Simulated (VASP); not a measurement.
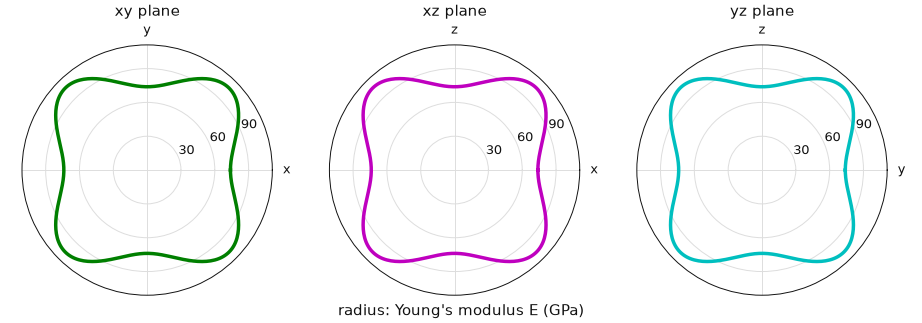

The figure shows the Young's modulus as a function of direction in the xy, xz and yz planes.

Computed with VASP 6.6.1: plane-wave DFT, no spin polarisation; elastic constants in Voigt order on the axes of the given cell. Level: PBE.

For which of these solids was it computed?
A. NbC, Fm-3m (No. 225), 11.3 Å³/atom
B. W, Im-3m (No. 229), 16.1 Å³/atom
C. GaAs, F-43m (No. 216), 23.8 Å³/atom

C, GaAs: E along x, y, z: 73.9, 73.9, 73.9 GPa. The others give: W, E along x, y, z: 362, 362, 362 GPa; NbC, E along x, y, z: 625, 625, 625 GPa.

Time and hardware: 3 timed runs behind this took 15 to 37 min of wall time each, on one MPI rank of various AMD EPYC and Intel Xeon processors. The hosts were shared with other jobs, which can slow a run.
